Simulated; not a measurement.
LaSi2Pt2

Space group P4/nmm. The cell comes from a database of computed structures, not from a measurement.

Input file:

```
crystal:
  lattice:
    - [4.30594118, 0.0, 0.0]
    - [0.0, 4.30594118, 0.0]
    - [0.0, 0.0, 9.86875227]
  atoms:
    - { symbol: La, position: [0.0, 0.5, 0.25605394] }
    - { symbol: La, position: [0.5, 0.0, 0.74394606] }
    - { symbol: Si, position: [0.0, 0.0, 0.5] }
    - { symbol: Si, position: [0.5, 0.5, 0.5] }
    - { symbol: Si, position: [0.0, 0.5, 0.8718446] }
    - { symbol: Si, position: [0.5, 0.0, 0.1281554] }
    - { symbol: Pt, position: [0.0, 0.0, 0.0] }
    - { symbol: Pt, position: [0.5, 0.5, 0.0] }
    - { symbol: Pt, position: [0.0, 0.5, 0.62045636] }
    - { symbol: Pt, position: [0.5, 0.0, 0.37954364] }
basis:
  ecutwfc: 500
  fft_grid_basis: typed
kpoints:
  mp_grid: { grid: [8, 8, 4] }
hamiltonian:
  xc: r2scan
  pseudopotentials: { kind: paw }
scf:
  occupations: { method: gaussian, width: 0.05 }
output:
  forces: true
  stress: true
  eigenvalues: true
  bader: true
  write_density: true
  volumetric_format: npy
  elf: true
```

Run with:

```sh
dft run input.yaml --threads 2 --pin off --max-ram 4096MiB --backend cpu --events-out ev --progress --plain --runs-dir out
```

The picture shows the conventional cell (a = 4.31 Å, b = 4.31 Å, c = 9.87 Å, α = 90.00°, β = 90.00°, γ = 90.00°).

Level of theory: DFT r2SCAN, scalar-relativistic, plane waves, PAW.

Question: What will a map of ρ − Σ ρ(atoms) show?

Answer: Pt–Si (2.46 Å): Δρ is +0.1 e/Å³ at the midpoint, where it peaks: bond charge of a polar bond.
- Pt–Pt (3.04 Å): Δρ is +0.03 e/Å³ at the midpoint.
- La–Si (3.23 Å): Δρ is −0.018 e/Å³ at the midpoint, so little or no bond charge builds up halfway.
- La–Pt (3.28 Å): Δρ is +0.03 e/Å³ at the midpoint.
- Over the whole cell, outside the masked cores, the largest gain, 0.11 e/Å³, lies 1.2 Å from a silicon nucleus and 1.3 Å from a platinum one, and the largest loss lies at the edge of the masked core of Pt.
- In all about 0.25 e an atom is rearranged against the free atoms.
- Bader charges: La +1.63, Si +0.68 to +0.79 and Pt −1.88 to −1.22 e. Among metals such charges hang on how the charge between the atoms is shared out.

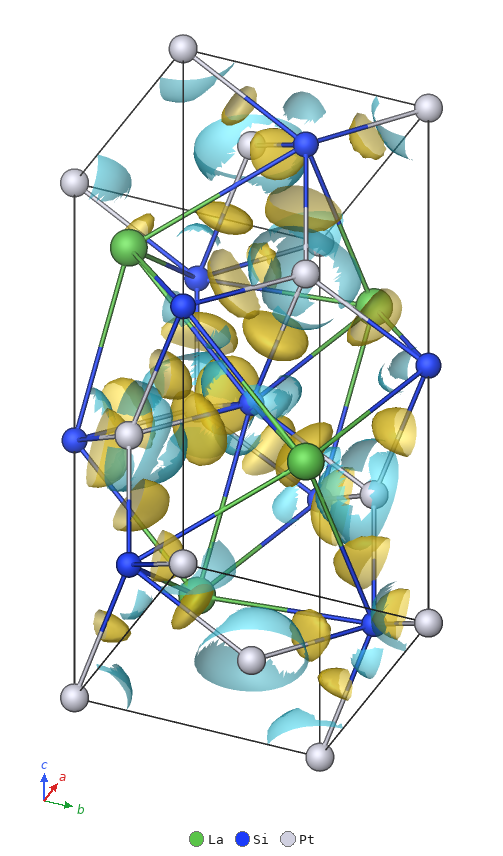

Computed deformation density: yellow surfaces at +0.06 and cyan ones at −0.06 e/Å³, in the conventional cell seen at an oblique angle (the regions close to the nuclei are left out).

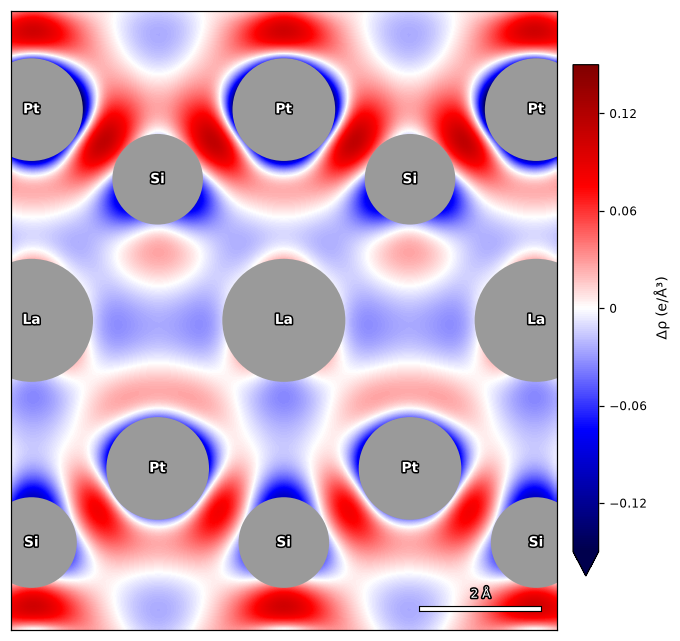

Computed deformation density: a map on the (010) plane of the conventional cell, with grey discs over the atomic cores.

Cores are masked to 1.0 Å (La), 0.8 Å (Si) and 0.9 Å (Pt).

Core electrons are frozen (PAW), so the fields are smoothed inside the atomic spheres.

Run time: the run behind this (10 atoms in its input) took 2.5 min (wall time) on 2 threads of Arm Neoverse N1, with a peak memory of 1.1 GiB. The host was shared, so the time is rough. The program was a development build.
